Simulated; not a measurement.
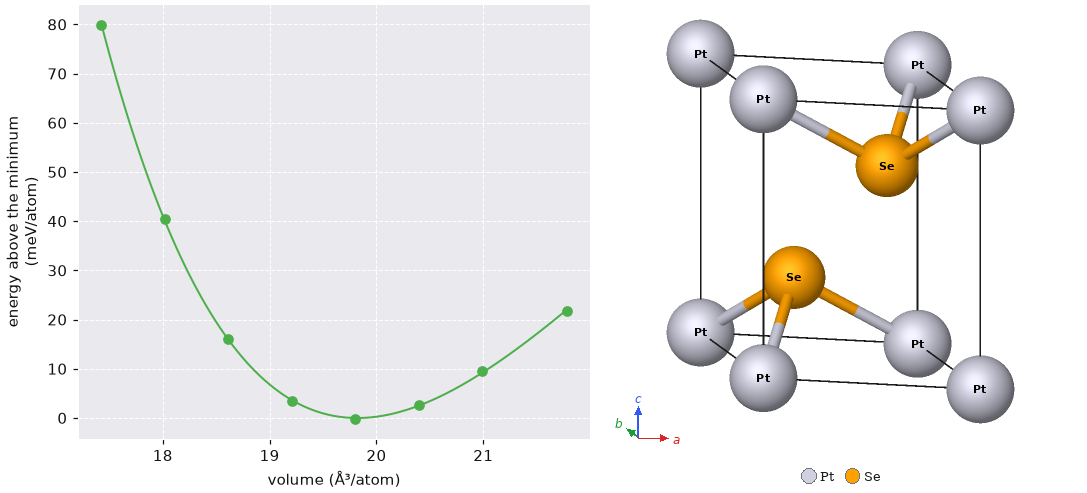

The plot gives the computed energy above the minimum against volume for PtSe₂, space group P-3m1 (No. 164). The conventional cell is drawn beside the plot.

Starting cell:
```
CELL_PARAMETERS angstrom
3.77170 0.00000 0.00000
-1.88585 3.26639 0.00000
0.00000 0.00000 4.82183
ATOMIC_POSITIONS crystal
Pt 0.00000 0.00000 0.00000
Se 0.33333 0.66667 0.26554
Se 0.66667 0.33333 0.73446
```

How it was computed, with an electronic-structure code: third-order Birch-Murnaghan fit to density functional energies at scaled volumes of the given relaxed cell, shape and atoms relaxed at each volume (as far as symmetry leaves them free); energies count from the fitted minimum; plane waves with PAW datasets, Γ-centred k mesh. Level: PBE with D3(BJ), no spin polarisation.

| setting | value |
| --- | --- |
| wave cutoff | 420 eV |
| k mesh | 12×12×10 |
| occupations | Gaussian |
| smearing width | 0.1 eV |

From this curve and the settings, what does the calculation give for the pressure at the same points?

The pressure falls from 12.91 GPa at volume 17.425 Å³/atom to −2.65 GPa at 21.782 Å³/atom, and changes sign near 19.80 Å³/atom.

```json
{"volume (Å³/atom)": "17.425", "pressure (GPa)": "12.91"}
{"volume (Å³/atom)": "18.019", "pressure (GPa)": "8.45"}
{"volume (Å³/atom)": "18.613", "pressure (GPa)": "4.84"}
{"volume (Å³/atom)": "19.207", "pressure (GPa)": "2.03"}
{"volume (Å³/atom)": "19.801", "pressure (GPa)": "-0.02"}
{"volume (Å³/atom)": "20.395", "pressure (GPa)": "-1.45"}
{"volume (Å³/atom)": "20.989", "pressure (GPa)": "-2.33"}
{"volume (Å³/atom)": "21.782", "pressure (GPa)": "-2.65"}
```

Limits of the calculation: pressure derivative unusual.

Wall time of the runs with 3 atoms in the input, where recorded: PBE+D3(BJ) cell relaxation, 1.7 min; PBE+D3(BJ) fixed-volume relaxation (7 runs), 76 s to 2.7 min each. They ran on one thread of AMD EPYC 7R43 (Zen 3). Launch command: `dft run input.yaml --threads 1 --pin off --max-ram 2560MiB --backend cpu --events-out ev --progress --plain --runs-dir out`. The times give a sense of scale, and aren't a controlled comparison. The hosts were shared with other jobs. The program was a development build.
